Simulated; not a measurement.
## Geometry relaxation, with input and output: CdS (part 2 of 3)

CdS (slab, 16 atoms in the cell); DFT PBE, scalar-relativistic, plane waves, PAW, no spin polarisation; cutoff 420 eV, 2×3×1 k-mesh, Gaussian smearing of 0.05 eV. The structure derives from an entry of the Crystallography Open Database. The input holds or restrains some coordinates. Forces given for the steps count only the free coordinates. It belongs to a series of runs on one base structure; here: clean slab, lower planes held.

Geometry of the input (Å; fractional positions):
```
8.3810  0.0000  0.0000
0.0000  5.9263  0.0000
0.0000  0.0000  22.2857
Cd 0.2500  0.5000  0.3590
Cd 0.7500  0.5000  0.3590
S  0.5000  0.2500  0.3590
S  0.0000  0.2500  0.3590
Cd 0.5000  0.0000  0.4530
Cd 0.0000  0.0000  0.4530
S  0.7500  0.7500  0.4530
S  0.2500  0.7500  0.4530
Cd 0.7500  0.5000  0.5470
Cd 0.2500  0.5000  0.5470
S  0.0000  0.2500  0.5470
S  0.5000  0.2500  0.5470
Cd 0.0000  0.0000  0.6410
Cd 0.5000  0.0000  0.6410
S  0.2500  0.7500  0.6410
S  0.7500  0.7500  0.6410
```

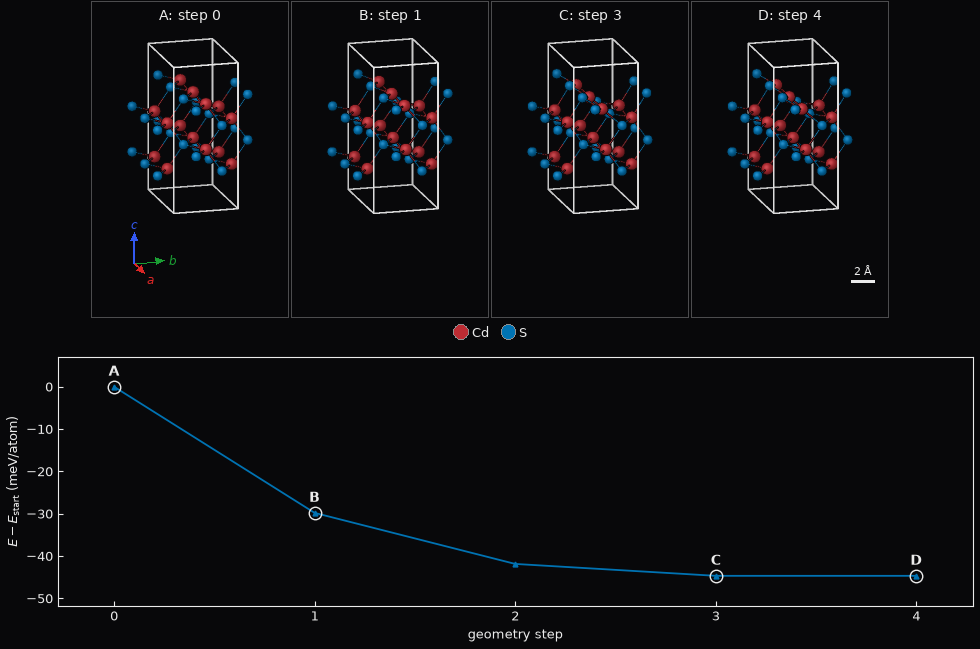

*Frames of the restrained relaxation (ball-and-stick view of the cell of the calculation, with the vacuum cut short (origin shifted), with bonded neighbours outside it, seen slightly off an axis) above the curves, on which the letters mark them (the first geometry is step 0 here and step 1 in the log).*

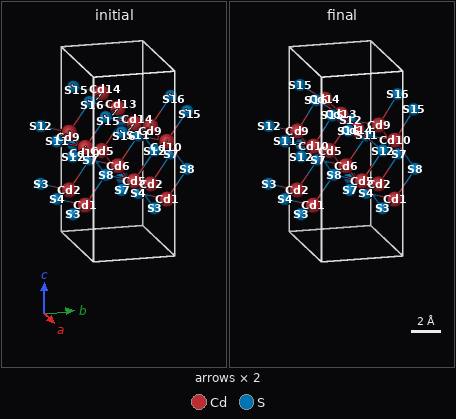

*Before (left) and after (right) the restrained relaxation, at one scale (ball-and-stick view of the cell of the calculation, with the vacuum cut short (origin shifted), with bonded neighbours outside it, seen slightly off an axis). The white arrows give the displacements, magnified 2 times.*

The energy falls by 44.7 meV per atom in 4 geometry steps. Largest force component: 0.91 eV/Å at the start, 0.03 eV/Å at the end. The largest moves, 0.57 Å, are those of Cd13 and Cd14. Largest moves by element: Cd 0.57 Å, S 0.16 Å. The lattice vectors keep their values. Distances before and after: Cd13–S15 2.566 → 2.482 Å, S7–Cd9 2.566 → 2.630 Å, S11–Cd13 2.566 → 2.505 Å, Cd10–S15 2.566 → 2.540 Å. Among the angles that change: Cd10–S15–Cd13 109.5° → 94.1°, Cd5–S12–Cd14 109.5° → 96.0°, S11–Cd13–S15 109.5° → 120.9°. (Atoms are counted from 1 in the order of the input.)

```
WARN: The output density's exchange-correlation potential varies sharply where the density is thin. Do not read a vacuum level from v_tot or v_xc, or from such a field of the output density. On a cell that repeats whose density bears no net charge and no dipole along the vacuum's axis use v_es (v_loc + v_h of the components); under efield.dipole_correction with no amplitude use v_es + v_field, which holds any external_charges[].barrier, or the levels of the report's work_function block, which leave it out; under a non-zero efield.amplitude the vacuum is tilted and has no level; on a cell that repeats and bears such a dipole with no correction it is tilted too, and efield.dipole_correction with no amplitude gives each side of its ramp a level where efield: is served; in a cell that repeats whose density bears a net charge (total_charge, or a fill off its count) it is curved and has none; of a slab under crystal.periodic whose density bears no net charge use v_es, which has a level on each side, short of where the two are joined; of another it falls or rises all the way out and has none; of a slab beside external_charges read slab_vacuum_level instead, which it has where they leave it neutral. The grid or the basis barely resolves most such structure, and the values can differ between equally converged runs; as a rule a tighter scf.convergence.dr2_threshold does not remove it. Where the density itself ripples (under the LDA too) a higher basis.ecutwfc lessens it. The files hold the spikes' plane waves up to the density's cutoff. Files: v_tot_of_output_density and the like, and their columns of v_z.tsv (output.write_potential); v_xc_of_output_density and the like, and their columns of v_comp_z.tsv (output.write_potential_components). Measured: with its Gaussian average of σ = 0.25 Å subtracted twice, the exchange-correlation potential is over 0.1 eV at 568 of the grid points where the equally averaged density (valence and model cores) is under 1e-3 e/Å³, and 0.396 eV at the most among them, at an averaged density of 8.0e-4 e/Å³. The input density's (outcome.potential() and, of a run that writes arrays, v_tot and v_xc) is over 0.1 eV, so measured, at 568 points of its own thin density, 0.396 eV at the most. See output.write_potential in the manual, Limitations
SCF converged after 5 iterations
Free energy (F): -73259.627282 eV
Harris-Foulkes:  -73259.627282 eV  (|F-HF|=1.06e-9)
Internal energy: -73259.627282 eV  (E = F + TS)
E sigma→0 (E₀):  -73259.627282 eV
Fermi energy:    -0.502943 eV
Dipole field:    D = -0.024533 V/Å  (p = -0.150068 e·Å, saw-weighted, corrected)
Work function:   Φ+ = 5.2424 eV   Φ− = 4.6957 eV
Levels:          The Fermi level and band energies are counted from a zero that moves with the ramp; work functions are not
--- Per-component energies (eV) ---
  E_band       = -5707.999737
  E_kinetic    = 4881.107264
  E_local      = -154982.501877  (includes V_loc(G=0)·N_el)
  E_nonlocal   = 497.014516
  E_hartree    = 75361.384263
  E_xc         = -2183.184237
  E_vxc        = -2461.716035  (∫ρ·V_xc dr)
  E_paw        = -37470.813134  (= ΣΔE_a)
  E_vpaw       = -4364.382281  (= ΣTr[D̂ρ^β])
  E_aug_tail   = 0.000121  (compensation charges beyond the density's cutoff)
  E_efield     = 0.001841  (sawtooth field / dipole correction)
  E_vefield    = -0.294567  (∫n·V_field dr)
  E_ewald      = 40637.363962
  E_smearing   = -0.000000  (= −TS)
  E_closure    = 0.000000  (closes the sum)
  Σ components = -73259.627282   (vs F -73259.627282, Δ=0.00e0)
--- Forces (eV/Å), atoms counted from 1 ---
  atom   1  Cd     0.00000000    -0.94652406     0.83146935
  atom   2  Cd     0.00000000    -0.94652406     0.83146935
  atom   3  S     -0.00000000     0.56484876    -0.57377944
  atom   4  S     -0.00000000     0.56484876    -0.57377944
  atom   5  Cd    -0.00000000     0.23734587    -0.20003043
  atom   6  Cd    -0.00000000     0.23734587    -0.20003043
  atom   7  S     -0.00000000     0.13373953    -0.07468985
  atom   8  S     -0.00000000     0.13373953    -0.07468985
  atom   9  Cd    -0.00000000    -0.00701218    -0.01930287
  atom  10  Cd    -0.00000000    -0.00701218    -0.01930287
  atom  11  S      0.00000000     0.01419998     0.02589020
  atom  12  S      0.00000000     0.01419998     0.02589020
  atom  13  Cd     0.00000000    -0.02640158     0.00674105
  atom  14  Cd     0.00000000    -0.02640158     0.00674105
  atom  15  S      0.00000000     0.02981027     0.00370253
  atom  16  S      0.00000000     0.02981027     0.00370253
  max |Σ_I F_I| component: 1.32e-5 eV/Å
--- Band table (eV) ---
  k-point 0: bands = ["-102.6257", "-102.6257", "-102.5748", "-102.5748", "-102.4183", "-102.4183", "-102.3451", "-102.3451", "-63.7795", "-63.7795", "-63.7433", "-63.7433", "-63.6587", "-63.6587", "-63.6438", "-63.6435", "-63.6031", "-63.6031", "-63.5838", "-63.5835", "-63.5003", "-63.5000", "-63.4946", "-63.4946", "-63.4730", "-63.4730", "-63.4263", "-63.4263", "-63.4161", "-63.4159", "-63.4062", "-63.4062", "-13.1807", "-12.9310", "-12.8843", "-12.8139", "-12.6102", "-12.5008", "-12.2438", "-12.1395", "-8.8624", "-8.7876", "-8.7465", "-8.7137", "-8.7127", "-8.6749", "-8.6739", "-8.6487", "-8.6457", "-8.6391", "-8.6365", "-8.6002", "-8.5951", "-8.5855", "-8.5773", "-8.5515", "-8.5227", "-8.5066", "-8.5026", "-8.4959", "-8.4737", "-8.4571", "-8.4547", "-8.4369", "-8.4099", "-8.4057", "-8.3887", "-8.3693", "-8.3445", "-8.3208", "-8.2885", "-8.2784", "-8.2563", "-8.2426", "-8.1079", "-8.0949", "-8.0454", "-8.0200", "-7.9867", "-7.9155", "-4.7406", "-4.6689", "-4.5996", "-4.5501", "-4.2936", "-4.2447", "-3.7472", "-3.2208", "-3.0743", "-2.9003", "-2.7568", "-2.6950", "-2.6338", "-2.5700", "-2.4146", "-2.3766", "-2.3551", "-2.0639", "-1.9132", "-1.5254", "-1.4334", "-1.3741", "-1.3102", "-1.1583", "0.1524", "1.2743", "1.5562", "2.1223", "2.5816", "2.7014", "2.8501", "3.0888", "3.2228", "3.2533", "3.3360", "3.6954", "3.7926", "3.9765", "4.2371", "4.4155", "4.9601", "5.1714", "5.2213", "5.2524", "5.5260"]
  k-point 1: bands = ["-102.6257", "-102.6257", "-102.5748", "-102.5748", "-102.4183", "-102.4183", "-102.3451", "-102.3451", "-63.7795", "-63.7795", "-63.7433", "-63.7433", "-63.6588", "-63.6587", "-63.6438", "-63.6436", "-63.6031", "-63.6031", "-63.5838", "-63.5835", "-63.5003", "-63.5000", "-63.4946", "-63.4946", "-63.4730", "-63.4730", "-63.4263", "-63.4263", "-63.4161", "-63.4159", "-63.4062", "-63.4062", "-13.0960", "-12.9289", "-12.9116", "-12.8131", "-12.6443", "-12.5004", "-12.2556", "-12.1396", "-8.8222", "-8.7520", "-8.7361", "-8.7181", "-8.6970", "-8.6902", "-8.6748", "-8.6655", "-8.6531", "-8.6476", "-8.6472", "-8.6366", "-8.5942", "-8.5747", "-8.5704", "-8.5519", "-8.5434", "-8.5408", "-8.5124", "-8.4914", "-8.4676", "-8.4623", "-8.4574", "-8.4418", "-8.4370", "-8.4195", "-8.3479", "-8.3353", "-8.3020", "-8.3000", "-8.2941", "-8.2737", "-8.2529", "-8.2417", "-8.1129", "-8.0736", "-8.0579", "-8.0175", "-7.8979", "-7.8974", "-5.1068", "-4.9056", "-4.8340", "-4.6153", "-4.5244", "-4.5036", "-3.7736", "-3.1099", "-2.9763", "-2.9521", "-2.8015", "-2.5944", "-2.3624", "-2.3193", "-2.2190", "-2.1181", "-2.0355", "-1.9325", "-1.8748", "-1.6133", "-1.5813", "-1.4505", "-1.4419", "-1.3293", "0.9261", "1.2749", "1.5289", "2.0888", "2.2596", "2.6379", "2.9834", "3.0707", "3.1069", "3.3072", "3.5301", "4.0467", "4.2403", "4.6095", "4.6476", "4.8905", "5.0067", "5.3097", "5.4355", "5.6287", "5.6922"]
  k-point 2: bands = ["-102.6257", "-102.6257", "-102.5748", "-102.5748", "-102.4183", "-102.4183", "-102.3451", "-102.3451", "-63.7795", "-63.7795", "-63.7433", "-63.7433", "-63.6587", "-63.6587", "-63.6437", "-63.6437", "-63.6031", "-63.6031", "-63.5836", "-63.5836", "-63.5002", "-63.5002", "-63.4946", "-63.4946", "-63.4730", "-63.4730", "-63.4263", "-63.4263", "-63.4160", "-63.4160", "-63.4062", "-63.4062", "-13.0667", "-13.0667", "-12.8375", "-12.8375", "-12.5570", "-12.5570", "-12.1916", "-12.1916", "-8.7904", "-8.7904", "-8.7125", "-8.7125", "-8.7022", "-8.7022", "-8.6698", "-8.6698", "-8.6016", "-8.6016", "-8.5991", "-8.5991", "-8.5903", "-8.5903", "-8.5656", "-8.5656", "-8.5616", "-8.5616", "-8.5385", "-8.5385", "-8.5102", "-8.5102", "-8.4608", "-8.4608", "-8.4198", "-8.4198", "-8.3773", "-8.3773", "-8.3337", "-8.3337", "-8.3017", "-8.3017", "-8.2551", "-8.2551", "-8.2325", "-8.2325", "-7.9719", "-7.9719", "-7.8315", "-7.8315", "-4.7534", "-4.7534", "-4.3429", "-4.3429", "-3.8417", "-3.8417", "-3.3719", "-3.3719", "-3.1189", "-3.1189", "-2.8584", "-2.8584", "-2.8251", "-2.8251", "-2.5503", "-2.5503", "-2.1304", "-2.1304", "-2.0721", "-2.0721", "-1.7058", "-1.7058", "-1.3724", "-1.3724", "1.0575", "1.0575", "1.9793", "1.9793", "2.6727", "2.6727", "3.2287", "3.2287", "3.6546", "3.6546", "3.8956", "3.8956", "4.2116", "4.2116", "4.3993", "4.3993", "4.6524", "4.6524", "4.9856", "4.9856", "5.5113"]
  k-point 3: bands = ["-102.6257", "-102.6257", "-102.5748", "-102.5748", "-102.4183", "-102.4183", "-102.3451", "-102.3451", "-63.7795", "-63.7795", "-63.7433", "-63.7433", "-63.6587", "-63.6587", "-63.6437", "-63.6437", "-63.6031", "-63.6031", "-63.5836", "-63.5836", "-63.5002", "-63.5002", "-63.4946", "-63.4946", "-63.4730", "-63.4730", "-63.4263", "-63.4263", "-63.4160", "-63.4160", "-63.4062", "-63.4062", "-13.0140", "-13.0140", "-12.8608", "-12.8608", "-12.5724", "-12.5724", "-12.1972", "-12.1972", "-8.7722", "-8.7722", "-8.7199", "-8.7199", "-8.7134", "-8.7134", "-8.6630", "-8.6630", "-8.6311", "-8.6311", "-8.6068", "-8.6068", "-8.5975", "-8.5975", "-8.5750", "-8.5750", "-8.5350", "-8.5350", "-8.5090", "-8.5090", "-8.4974", "-8.4974", "-8.4534", "-8.4534", "-8.3883", "-8.3883", "-8.3507", "-8.3507", "-8.3328", "-8.3328", "-8.2889", "-8.2889", "-8.2607", "-8.2607", "-8.1683", "-8.1683", "-7.9924", "-7.9924", "-7.9548", "-7.9548", "-4.7932", "-4.7932", "-4.4961", "-4.4961", "-4.0634", "-4.0634", "-3.7822", "-3.7822", "-3.0707", "-3.0707", "-2.8787", "-2.8787", "-2.5150", "-2.5150", "-2.2742", "-2.2742", "-2.1321", "-2.1321", "-1.9583", "-1.9583", "-1.6266", "-1.6266", "-1.3536", "-1.3536", "1.2024", "1.2024", "2.2506", "2.2506", "2.8212", "2.8212", "3.0932", "3.0932", "3.5041", "3.5041", "4.2828", "4.2828", "4.7157", "4.7157", "4.7872", "4.7872", "4.9866", "4.9866", "5.2649", "5.2649", "5.3333"]
--- Relaxed structure (5 steps of the walk, 5 accepted, 0 SCFs on fresh bases) ---
  F+E_penalty+E_count = -73259.62728234 eV   max|allowed force component| = 2.981e-2 eV/Å
  atoms:
    - { symbol: Cd, position: [0.24999999999999997, 0.49999999999999994, 0.3589738369] }
    - { symbol: Cd, position: [0.75, 0.49999999999999994, 0.3589738369] }
    - { symbol: S, position: [0.49999999999999994, 0.24999999999999997, 0.3589738369] }
    - { symbol: S, position: [0.0, 0.24999999999999997, 0.3589738369] }
    - { symbol: Cd, position: [0.49999999999999994, 0.0, 0.45299127899999997] }
    - { symbol: Cd, position: [0.0, 0.0, 0.45299127899999997] }
    - { symbol: S, position: [0.75, 0.7499999999999999, 0.45299127899999997] }
    - { symbol: S, position: [0.24999999999999997, 0.7499999999999999, 0.45299127899999997] }
    - { symbol: Cd, position: [0.75, 0.5025609451900239, 0.5509411714030857] }
    - { symbol: Cd, position: [0.24999999999999997, 0.5025609451900239, 0.5509411714030857] }
    - { symbol: S, position: [5.558658473551475e-21, 0.2531965105914354, 0.547027550040265] }
    - { symbol: S, position: [0.49999999999999994, 0.2531965105914354, 0.547027550040265] }
    - { symbol: Cd, position: [-5.713952025675645e-18, -0.06288875732064596, 0.6216710914985264] }
    - { symbol: Cd, position: [0.49999999999999994, -0.06288875732064596, 0.6216710914985264] }
    - { symbol: S, position: [0.24999999999999997, 0.7336478327035479, 0.6469567721499657] }
    - { symbol: S, position: [0.75, 0.7336478327035479, 0.6469567721499657] }
```

Run time: a run of the PBE relaxation behind this (16 atoms in its input) needed 24 s on 4 threads of AMD EPYC 9R45 (Zen 5), with a peak memory of 2.3 GiB. The command was `dft run input.yaml --threads 4 --pin off --max-ram 10240MiB --backend cpu --events-out ev --progress --plain --runs-dir out`. The host was shared, so the time is rough. The program was a development build.
